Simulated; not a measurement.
System: Ag$_{2}$O$_{3}$.

Space group Fdd2; the calculation finds a residual pressure of about 6 GPa at this fixed cell.

```yaml
crystal:
  lattice:
    - [10.49000, 0.00000, 0.00000]
    - [0.00000, 12.86900, 0.00000]
    - [0.00000, 0.00000, 3.66380]
  atoms:
    - { symbol: Ag, position: [0.88250, 0.70330, 0.00000] }
    - { symbol: Ag, position: [0.38250, 0.20330, 0.00000] }
    - { symbol: Ag, position: [0.38250, 0.70330, 0.50000] }
    - { symbol: Ag, position: [0.88250, 0.20330, 0.50000] }
    - { symbol: Ag, position: [0.61750, 0.79670, 0.00000] }
    - { symbol: Ag, position: [0.11750, 0.29670, 0.00000] }
    - { symbol: Ag, position: [0.11750, 0.79670, 0.50000] }
    - { symbol: Ag, position: [0.61750, 0.29670, 0.50000] }
    - { symbol: Ag, position: [0.13250, 0.54670, 0.25000] }
    - { symbol: Ag, position: [0.63250, 0.04670, 0.25000] }
    - { symbol: Ag, position: [0.63250, 0.54670, 0.75000] }
    - { symbol: Ag, position: [0.13250, 0.04670, 0.75000] }
    - { symbol: Ag, position: [0.36750, 0.95330, 0.25000] }
    - { symbol: Ag, position: [0.86750, 0.45330, 0.25000] }
    - { symbol: Ag, position: [0.86750, 0.95330, 0.75000] }
    - { symbol: Ag, position: [0.36750, 0.45330, 0.75000] }
    - { symbol: O, position: [0.25000, 0.75000, 0.15980] }
    - { symbol: O, position: [0.75000, 0.25000, 0.15980] }
    - { symbol: O, position: [0.75000, 0.75000, 0.65980] }
    - { symbol: O, position: [0.25000, 0.25000, 0.65980] }
    - { symbol: O, position: [0.50000, 0.50000, 0.40980] }
    - { symbol: O, position: [0.00000, 0.00000, 0.40980] }
    - { symbol: O, position: [0.00000, 0.50000, 0.90980] }
    - { symbol: O, position: [0.50000, 0.00000, 0.90980] }
    - { symbol: O, position: [0.48330, 0.83300, 0.38470] }
    - { symbol: O, position: [0.98330, 0.33300, 0.38470] }
    - { symbol: O, position: [0.98330, 0.83300, 0.88470] }
    - { symbol: O, position: [0.48330, 0.33300, 0.88470] }
    - { symbol: O, position: [0.01670, 0.66700, 0.38470] }
    - { symbol: O, position: [0.51670, 0.16700, 0.38470] }
    - { symbol: O, position: [0.51670, 0.66700, 0.88470] }
    - { symbol: O, position: [0.01670, 0.16700, 0.88470] }
    - { symbol: O, position: [0.73330, 0.91700, 0.13470] }
    - { symbol: O, position: [0.23330, 0.41700, 0.13470] }
    - { symbol: O, position: [0.23330, 0.91700, 0.63470] }
    - { symbol: O, position: [0.73330, 0.41700, 0.63470] }
    - { symbol: O, position: [0.76670, 0.58300, 0.13470] }
    - { symbol: O, position: [0.26670, 0.08300, 0.13470] }
    - { symbol: O, position: [0.26670, 0.58300, 0.63470] }
    - { symbol: O, position: [0.76670, 0.08300, 0.63470] }
```

All numbers below come from an electronic-structure code, DFT PBE, scalar-relativistic, plane waves, PAW.

What makes up the frontier states of this crystal?

It is gapped, with a Kohn–Sham gap of 0.48 eV on the k-point mesh.
- The top of the valence band: O 2p (80 %) and Ag 4d (20 %) by Löwdin projection on a minimal orbital set; in space O about 75 % and Ag about 25 %.
- The bottom of the conduction band: O 2p (60 %) and Ag 4d (35 %) by Löwdin projection on a minimal orbital set; in space O about 55 % and Ag about 45 %.

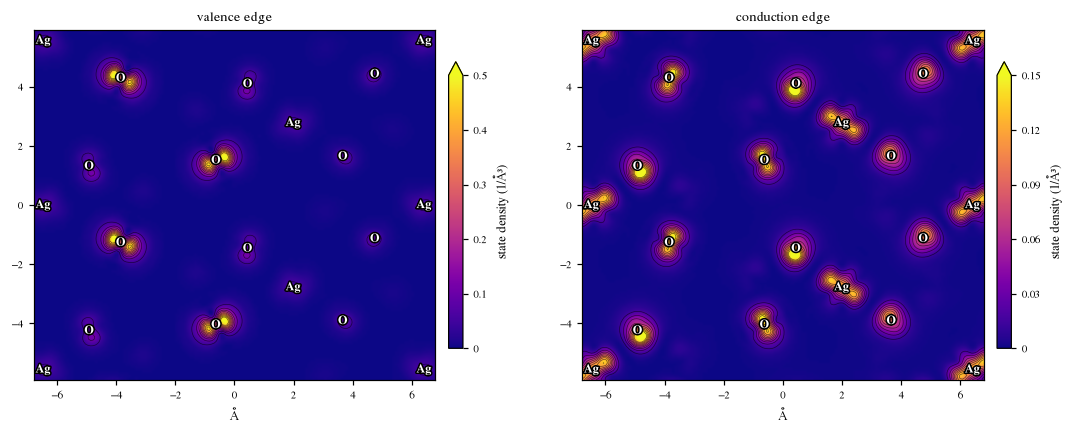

Computed densities of these states (windows −0.6 to 0.0 eV and +0.5 to +1.1 eV about the valence-band maximum) on the (101̄) plane of the conventional cell.

Core electrons are frozen (PAW), so the fields are smoothed inside the atomic spheres.

Run time: 27 s on 2 threads of AMD EPYC 9R45 96-Core Processor (Zen 5), with other jobs on the host, peak memory 1.1 GiB.
